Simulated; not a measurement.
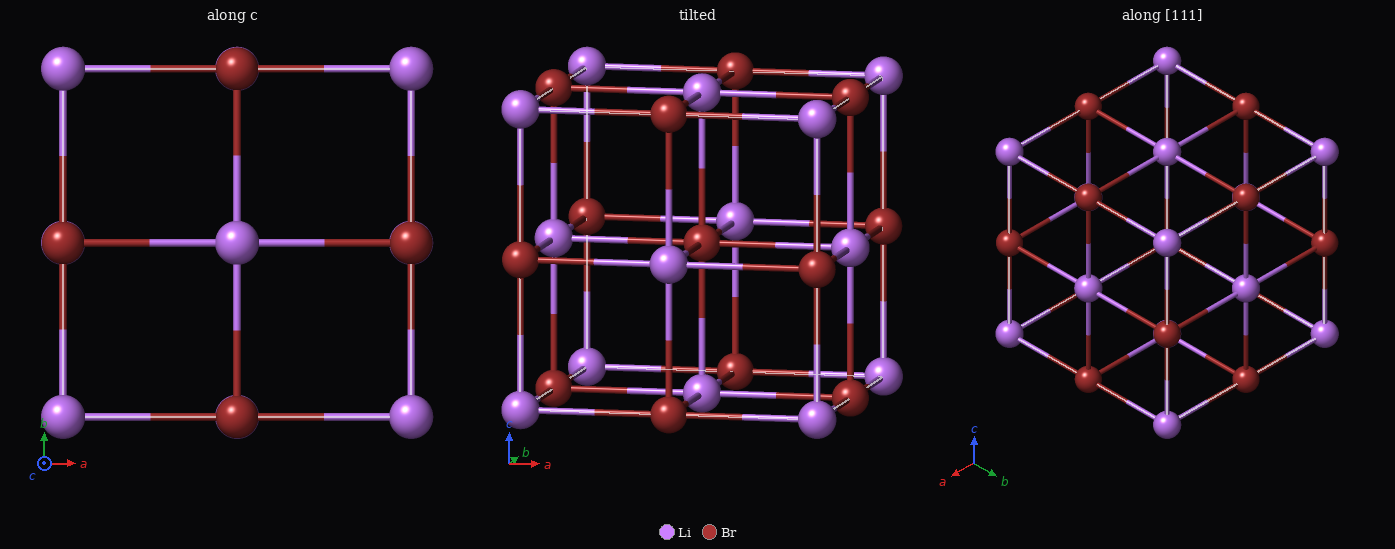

Structure drawing (ball-and-stick), viewed along the c axis, slightly off an axis and along [111]. One conventional unit cell is framed, with atoms on its boundary repeated.

Bonding distances used: Br–Li up to 3.22 Å (cut-off distances).

Work out the formula from the picture.

LiBr. The cell holds 4 Li, 4 Br, counting shared atoms by their share.

What are the crystal system and the lattice centring?

Face-centred cubic.

What are the neighbours of Br?

Six Li in an octahedral arrangement.

Source of the structure: a structure based on an entry of the Crystallography Open Database. Earlier steps of the study may have refined or changed the cell and positions. The program was used for an electronic-structure calculation on it.

Run time: the run behind this (2 atoms in its input) took 5 s of wall time on 4 threads of Intel Xeon Platinum 8375C (Ice Lake), with a peak memory of 0.56 GiB. The host was shared with other jobs. The program was a development build.
